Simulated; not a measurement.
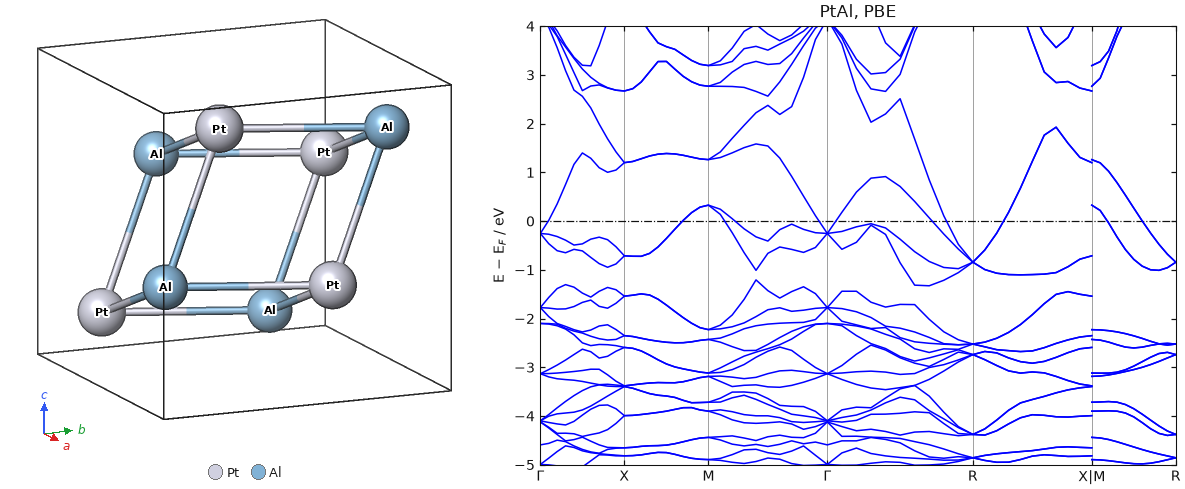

Band structure, beside the structure. Energies are counted from the Fermi level.

The input:

```yaml
crystal:
  lattice:
    - [4.87893207, 0.0, 0.0]
    - [0.0, 4.87893207, 0.0]
    - [0.0, 0.0, 4.87893207]
  atoms:
    - { symbol: Pt, position: [0.84493694, 0.65506306, 0.34493694] }
    - { symbol: Pt, position: [0.65506306, 0.34493694, 0.84493694] }
    - { symbol: Pt, position: [0.34493694, 0.84493694, 0.65506306] }
    - { symbol: Pt, position: [0.15506306, 0.15506306, 0.15506306] }
    - { symbol: Al, position: [0.1559679, 0.3440321, 0.6559679] }
    - { symbol: Al, position: [0.3440321, 0.6559679, 0.1559679] }
    - { symbol: Al, position: [0.6559679, 0.1559679, 0.3440321] }
    - { symbol: Al, position: [0.8440321, 0.8440321, 0.8440321] }
hamiltonian:
  xc: pbe
  pseudopotentials: { kind: paw }
kpoints:
  mp_grid: { grid: [5, 5, 5] }
  band_path:
    path:
      - [[0.0, 0.0, 0.0], [0.0, 0.5, 0.0], [0.5, 0.5, 0.0], [0.0, 0.0, 0.0], [0.5, 0.5, 0.5], [0.0, 0.5, 0.0]]
      - [[0.5, 0.5, 0.0], [0.5, 0.5, 0.5]]
    npoints: 10
scf:
  occupations: { method: fermi_dirac, width: 0.05 }
  n_extra_bands: 20
output:
  forces: true
  stress: true
  eigenvalues: true
  fatbands: true
```

System: PtAl, space group P2_13, 8 atoms in the cell.

PBE, built-in PAW, no spin polarisation, no spin-orbit coupling, 5×5×5 k mesh, 420 eV cutoff, Fermi-Dirac smearing of 0.05 eV.

> Is there a gap at the Fermi level?

A metal: bands cross the Fermi level along this path.

Spin-orbit coupling is left out, which matters for Pt. The cell is at 5 GPa in this functional. The cell is a database's computed one. Bands are joined in order of energy, so crossings between the computed points show as kinks or gaps.

Cost: the PBE band structure behind this (8 atoms in its input) took 12 s of wall time on 4 threads of Arm Neoverse V2, with a peak memory of 0.58 GiB. Launch command: `dft run input.yaml --threads 4 --pin off --max-ram 11264MiB --backend cpu --events-out ev --progress --plain --runs-dir out`. The host was shared, so the time is rough. The program was a development build.
